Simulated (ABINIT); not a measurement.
## Optical-spectrum calculation, with input and output: FeI2 (part 1 of 2)

- system: FeI2 (P-3m1, 3 atoms in the cell)
- method: Kohn-Sham DFT of a periodic cell, PBEsol, PseudoDojo NC SR PBEsol v0.4.1 standard, spin-polarised (ABINIT 10.8.3)

The structure derives from an entry of the Crystallography Open Database.

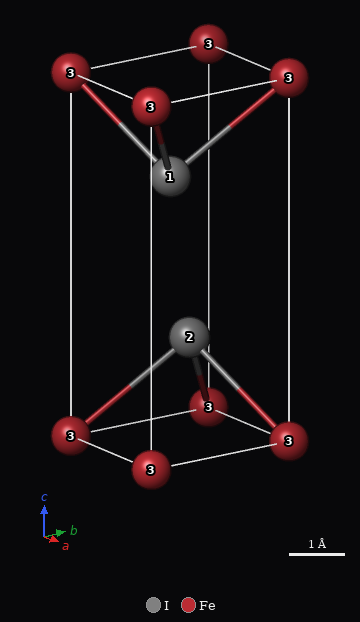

The input geometry (ball-and-stick view of the cell of the calculation, seen slightly off an axis; atoms are numbered from 1 in the order of the input). An atom can appear more than once, as a periodic image. Near neighbours in the periodic cell (some may lie outside the picture): I has 3 Fe at 2.88 Å; Fe has 6 I at 2.88 Å.

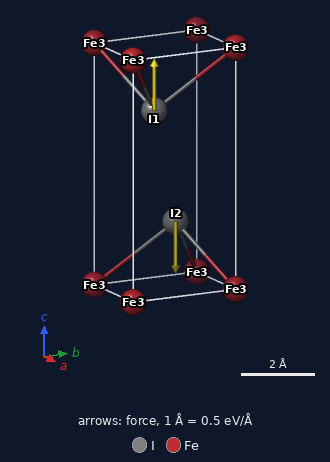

Forces on the atoms as yellow arrows (ball-and-stick view of the cell of the calculation, seen slightly off an axis; atoms are numbered from 1 in the order of the input). The largest act on I1, I2 (0.74 eV/Å). The geometry is not a stationary point of this energy.

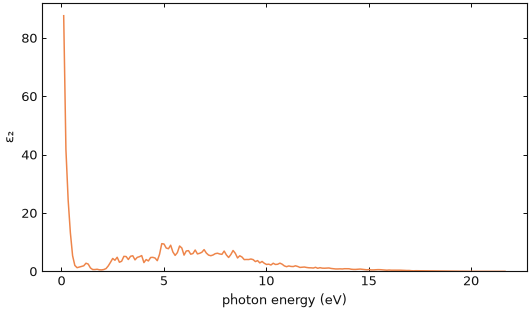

Imaginary part of the dielectric function (first component that the program prints). The highest peak, 87.6, lies at 0.11 eV.

These pictures come from the run below.

### Input
```
# Datasets
ndtset 3

# Pseudopotentials
pp_dirpath "./"
pseudos "I.upf, Fe.upf"

# Structure
acell 7.6344935435 7.6344935435 12.7556513412
rprim
     1.0000000000     0.0000000000     0.0000000000
    -0.5000000000     0.8660254038     0.0000000000
     0.0000000000     0.0000000000     1.0000000000
ntypat 2
znucl 53 26
natom 3
typat 1 1 2
xred
            2/3            1/3            3/4
            1/3            2/3            1/4
            0.0            0.0            0.0

# Plane-wave basis
ecut 41.0

# k points
ngkpt 8 8 4
nshiftk 1
shiftk 0.0 0.0 0.5
istwfk *1

# Exchange and correlation
ixc -116133

# Bands and occupations
occopt 3
tsmear 0.00183747

# Spin
nsppol 2
spinat
     0.0000000000     0.0000000000     0.0000000000
     0.0000000000     0.0000000000     0.0000000000
     0.0000000000     0.0000000000     3.0000000000

# SCF cycle
nstep 80

# Output
iomode 3
prteig 0
prtebands 0

# Dataset 1: ground state
nband1 20
tolvrs1 1.0e-12
prtden1 1
prtwf1 0
kptopt1 1

# Dataset 2: empty bands at fixed density
iscf2 -3
getden2 1
nband2 31
nbdbuf2 4
tolwfr2 1.0e-12
nstep2 120
prtden2 0
kptopt2 1

# Dataset 3: wave functions and velocity matrix elements in the full zone
optdriver3 8
wfk_task3 "wfk_optics_fullbz"
getwfk3 2
nband3 27
kptopt3 1
prtevk3 1
inclvkb3 2
```

### File optic.abi
```
&FILES
 ddkfile_1 = 'runo_DS3_1_EVK.nc',
 ddkfile_2 = 'runo_DS3_2_EVK.nc',
 ddkfile_3 = 'runo_DS3_3_EVK.nc',
 wfkfile = 'runo_DS3_WFK.nc'
/
&PARAMETERS
 broadening = 0.001837,
 domega = 0.002,
 maxomega = 0.8,
 scissor = 0.000000,
 tolerance = 0.002
/
&COMPUTATIONS
 num_lin_comp = 2,
 lin_comp = 11,33,
 num_nonlin_comp = 0
/
```

Launch command:
```bash
mpirun --bind-to none -np 4 abinit run.abi > log 2>&1
optic optic.abi > optic.log 2>&1
```

### Log
```
.Version 10.8.3 of ABINIT
 DATASET    1 : space group P-3 m 1 (#164); Bravais hP (primitive hexag.)
================================================================================
 Values of the parameters that define the memory need for DATASET  1.
     intxc =       0    ionmov =       0      iscf =       7    lmnmax =       6
     lnmax =       6     mgfft =      75  mpssoang =       3    mqgrid =    3677
     natom =       3  nloc_mem =       1    nspden =       2   nspinor =       1
    nsppol =       2      nsym =      12    n1xccc =    2501    ntypat =       2
    occopt =       3   xclevel =       2
       mpw =        8093          nfft =      172800          nkpt =          30
================================================================================
================================================================================

 DATASET    2 : space group P-3 m 1 (#164); Bravais hP (primitive hexag.)
================================================================================
 Values of the parameters that define the memory need for DATASET  2.
     intxc =       0    ionmov =       0      iscf =      -3    lmnmax =       6
     lnmax =       6     mgfft =      75  mpssoang =       3    mqgrid =    3677
     natom =       3  nloc_mem =       1    nspden =       2   nspinor =       1
    nsppol =       2      nsym =      12    n1xccc =    2501    ntypat =       2
    occopt =       3   xclevel =       2
       mpw =        8093          nfft =      172800          nkpt =          30
================================================================================
================================================================================

 DATASET    3 : space group P-3 m 1 (#164); Bravais hP (primitive hexag.)
================================================================================
 Values of the parameters that define the memory need for DATASET  3.
     intxc =       0    ionmov =       0      iscf =       7    lmnmax =       6
     lnmax =       6     mgfft =      75  mpssoang =       3    mqgrid =    3677
     natom =       3  nloc_mem =       1    nspden =       2   nspinor =       1
    nsppol =       2      nsym =      12    n1xccc =    2501    ntypat =       2
    occopt =       3   xclevel =       2
       mpw =        8093          nfft =      172800          nkpt =          30
================================================================================
================================================================================

--------------------------------------------------------------------------------
------------- Echo of variables that govern the present computation ------------
--------------------------------------------------------------------------------
 -outvars: echo values of preprocessed input variables --------
            acell      7.6344935435E+00  7.6344935435E+00  1.2755651341E+01 Bohr
              amu      1.26904470E+02  5.58470000E+01
             ecut      4.10000000E+01 Hartree
           getden1          0
           getden2          1
           getden3          0
           getwfk1          0
           getwfk2          0
           getwfk3          2
             iscf1          7
             iscf2         -3
             iscf3          7
              ixc     -116133
           jdtset        1    2    3
         kptrlatt        8    0    0      0    8    0      0    0    4
          kptrlen      5.10226054E+01
            natom           3
            nband1         20
            nband2         31
            nband3         27
           nbdbuf1          0
           nbdbuf2          4
           nbdbuf3          0
           ndtset           3
            ngfft          48      48      75
             nkpt          30
           nspden           2
           nsppol           2
            nstep1         80
            nstep2        120
            nstep3         80
             nsym          12
           ntypat           2
           occopt           3
        optdriver1          0
        optdriver2          0
        optdriver3          8
           prtden1          1
           prtden2          0
           prtden3          1
        prtebands           0
           prteig           0
           prtevk1          0
           prtevk2          0
           prtevk3          1
            prtwf1          0
            prtwf2          1
            prtwf3          1
            rprim      1.0000000000E+00  0.0000000000E+00  0.0000000000E+00
                      -5.0000000000E-01  8.6602540380E-01  0.0000000000E+00
                       0.0000000000E+00  0.0000000000E+00  1.0000000000E+00
           shiftk      0.00000000E+00  0.00000000E+00  5.00000000E-01
          spgroup         164
           spinat      0.0000000000E+00  0.0000000000E+00  0.0000000000E+00
                       0.0000000000E+00  0.0000000000E+00  0.0000000000E+00
                       0.0000000000E+00  0.0000000000E+00  3.0000000000E+00
           tolvrs1     1.00000000E-12
           tolvrs2     0.00000000E+00
           tolvrs3     0.00000000E+00
           tolwfr1     0.00000000E+00
           tolwfr2     1.00000000E-12
           tolwfr3     0.00000000E+00
           tsmear      1.83747000E-03 Hartree
            typat      1  1  2
         wfk_task1          0
         wfk_task2          0
         wfk_task3          7
           xangst      2.0199999986E+00  1.1662475430E+00  5.0624999966E+00
                       1.4315784638E-17  2.3324950860E+00  1.6874999989E+00
                       0.0000000000E+00  0.0000000000E+00  0.0000000000E+00
            xcart      3.8172467717E+00  2.2038884513E+00  9.5667385059E+00
                       2.7052912244E-17  4.4077769025E+00  3.1889128353E+00
                       0.0000000000E+00  0.0000000000E+00  0.0000000000E+00
             xred      6.6666666667E-01  3.3333333333E-01  7.5000000000E-01
                       3.3333333333E-01  6.6666666667E-01  2.5000000000E-01
                       0.0000000000E+00  0.0000000000E+00  0.0000000000E+00
            znucl       53.00000   26.00000

================================================================================

 chkinp: Checking input parameters for consistency, jdtset=   1.

 chkinp: Checking input parameters for consistency, jdtset=   2.

 chkinp: Checking input parameters for consistency, jdtset=   3.

================================================================================
== DATASET  1 ==================================================================

--- !DatasetInfo
iteration_state: {dtset: 1, }
dimensions: {natom: 3, nkpt: 30, mband: 20, nsppol: 2, nspinor: 1, nspden: 2, mpw: 8093, }
cutoff_energies: {ecut:  41.0, pawecutdg:  -1.0, }
electrons: {nelect:   3.00000000E+01, charge:   0.00000000E+00, occopt:   3.00000000E+00, tsmear:   1.83747000E-03, }
meta: {optdriver: 0, ionmov: 0, optcell: 0, iscf: 7, paral_kgb: 0, }
...

 Real(R)+Recip(G) space primitive vectors, cartesian coordinates (Bohr,Bohr^-1):
 R(1)=  7.6344935  0.0000000  0.0000000  G(1)=  0.1309845  0.0756239  0.0000000
 R(2)= -3.8172468  6.6116654  0.0000000  G(2)=  0.0000000  0.1512478  0.0000000
 R(3)=  0.0000000  0.0000000 12.7556513  G(3)=  0.0000000  0.0000000  0.0783966
 Unit cell volume ucvol=  6.4386340E+02 bohr^3
 Angles (23,13,12)=  9.00000000E+01  9.00000000E+01  1.20000000E+02 degrees

 getcut: wavevector=  0.0000  0.0000  0.0000  ngfft=  48  48  75
         ecut(hartree)=     41.000   => boxcut(ratio)=   2.01267

--- Pseudopotential description ------------------------------------------------
- pspini: atom type   1  psp file is ./I.upf
  53.00000   7.00000  180301                  znucl, zion, pspdat
12 -116133 2 -1 1182                          pspcod,pspxc,lmax,lloc,mmax
     nproj     2     2     2

- pspini: atom type   2  psp file is ./Fe.upf
  26.00000  16.00000  180301                  znucl, zion, pspdat
12 -116133 2 -1 1426                          pspcod,pspxc,lmax,lloc,mmax
     nproj     2     2     2

   1.53998086E+03                                ecore*ucvol(ha*bohr**3)
--------------------------------------------------------------------------------

================================================================================

--- !BeginCycle
iteration_state: {dtset: 1, }
solver: {iscf: 7, nstep: 80, nline: 4, wfoptalg: 0, }
tolerances: {tolvrs: 1.00E-12, }
...

     iter   Etot(hartree)      deltaE(h)  residm     vres2   difmagsph maxmagsph
 ETOT  1  -149.48957875098    -1.495E+02 2.254E-01 1.202E+04 8.007E-01 8.007E-01
 ETOT  2  -142.13046974448     7.359E+00 1.373E-01 1.798E+05 7.472E-01 5.358E-02
 ETOT  3  -147.04267940524    -4.912E+00 2.174E-02 8.261E+04 1.017E-01 1.553E-01
 ETOT  4  -147.41072133444    -3.680E-01 1.683E-02 7.480E+04 3.228E-02 1.875E-01
 ETOT  5  -150.42941955158    -3.019E+00 4.701E-03 1.281E+04 7.729E-01 9.604E-01
 ETOT  6  -151.05805416948    -6.286E-01 4.942E-03 5.305E+02 1.305E+00 2.265E+00
 ETOT  7  -150.87755500345     1.805E-01 1.594E-03 4.240E+03 3.611E-01 1.904E+00
 ETOT  8  -151.04194915938    -1.644E-01 1.600E-03 1.234E+03 7.948E-01 2.699E+00
 ETOT  9  -151.04570294434    -3.754E-03 7.350E-05 1.311E+03 1.329E-01 2.832E+00
 ETOT 10  -151.12080978582    -7.511E-02 1.544E-04 1.712E+01 4.482E-01 3.280E+00
 ETOT 11  -151.12202195476    -1.212E-03 3.354E-05 4.791E+00 1.679E-02 3.297E+00
 ETOT 12  -151.12142812779     5.938E-04 3.215E-05 4.162E+01 5.390E-02 3.351E+00
 ETOT 13  -151.12187744881    -4.493E-04 2.295E-05 2.444E+01 1.328E-02 3.364E+00
 ETOT 14  -151.12238191342    -5.045E-04 1.179E-05 1.279E+01 8.922E-03 3.355E+00
 ETOT 15  -151.12275730284    -3.754E-04 7.282E-06 3.584E+00 8.437E-03 3.347E+00
 ETOT 16  -151.12288775246    -1.304E-04 6.242E-06 4.543E-02 3.508E-03 3.343E+00
 ETOT 17  -151.12289062245    -2.870E-06 2.785E-06 5.350E-03 2.302E-03 3.341E+00
 ETOT 18  -151.12289094174    -3.193E-07 3.090E-06 2.428E-04 1.665E-04 3.341E+00
 ETOT 19  -151.12289095472    -1.299E-08 1.460E-06 1.129E-04 1.352E-04 3.341E+00
 ETOT 20  -151.12289095953    -4.811E-09 1.571E-06 5.335E-05 4.986E-05 3.341E+00
 ETOT 21  -151.12289096217    -2.637E-09 7.874E-07 1.795E-05 7.198E-05 3.340E+00
 ETOT 22  -151.12289096308    -9.110E-10 8.088E-07 1.516E-06 1.625E-05 3.340E+00
 ETOT 23  -151.12289096317    -8.586E-11 4.272E-07 5.062E-08 7.953E-06 3.340E+00
 ETOT 24  -151.12289096317    -2.046E-12 4.221E-07 1.239E-09 1.082E-06 3.340E+00
 ETOT 25  -151.12289096318    -1.123E-11 2.335E-07 4.940E-10 4.233E-07 3.340E+00
 ETOT 26  -151.12289096317     9.408E-12 2.215E-07 1.595E-10 6.446E-08 3.340E+00
 ETOT 27  -151.12289096317    -5.684E-14 1.272E-07 2.451E-12 1.488E-08 3.340E+00
 ETOT 28  -151.12289096317    -5.116E-13 1.166E-07 4.208E-13 2.115E-08 3.340E+00

 At SCF step   28       vres2   =  4.21E-13 < tolvrs=  1.00E-12 =>converged.

 Cartesian components of stress tensor (hartree/bohr^3)
  sigma(1 1)=  1.31404539E-04  sigma(3 2)=  0.00000000E+00
  sigma(2 2)=  1.31404539E-04  sigma(3 1)=  0.00000000E+00
  sigma(3 3)=  1.36330823E-04  sigma(2 1)=  0.00000000E+00
```
